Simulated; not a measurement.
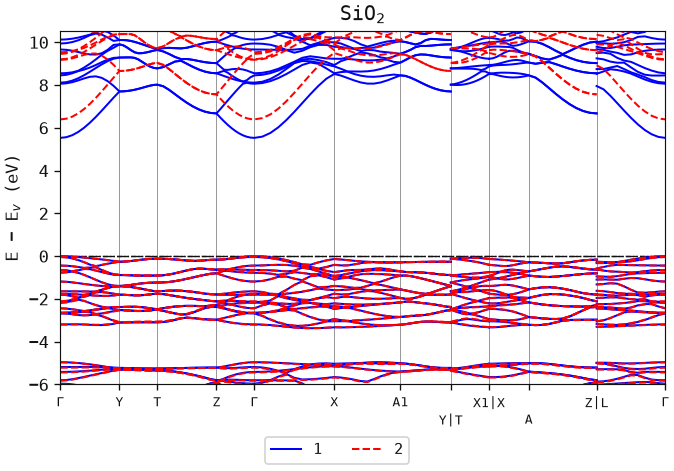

Band structures of SiO₂, space group Fddd, 12 atoms in the primitive cell (a = 8.74 Å, b = 7.73 Å, c = 5.27 Å, α = 82.15°, β = 61.16°, γ = 36.69°), by two methods on the same cell. Each is counted from its own valence-band top.

Which curve is which? The methods: r2SCAN, LDA.

1 is LDA; 2 is r2SCAN. LDA gives a gap of 5.53 eV along the path and r2SCAN gives a gap of 6.39 eV along the path.

Settings. LDA: built-in PAW, no spin polarisation, no spin-orbit coupling, 7×7×7 k mesh, 420 eV cutoff, Fermi-Dirac smearing of 0.05 eV. r2SCAN: built-in PAW, no spin polarisation, no spin-orbit coupling, 7×7×7 k mesh, 500 eV cutoff, Fermi-Dirac smearing of 0.05 eV.

In reduced coordinates of the cell that was run, Y is (0.5, 0, 0.5), T is (1, 0.5, 0.5), Z is (0.5, 0.5, 0), X is (0, 0.338, 0.338), A1 is (0.5, 0.213, 0.713), X1 is (1, 0.662, 0.662), A is (0.5, 0.787, 0.287) and L is (0.5, 0.5, 0.5). Bands are joined in order of energy. The PAW data sets were made with another functional. LDA, GGA and most meta-GGA functionals understate gaps. The usual form of SiO2 is α-quartz.

Wall-clock times with 12 atoms in the input: LDA band structure, 13 s on 4 threads of Intel Xeon 6975P-C (Granite Rapids); r2SCAN band structure, 42 s on 4 threads of Arm Neoverse V2. Each time covers all that its run computed. The hosts were shared, and the program was a development build.
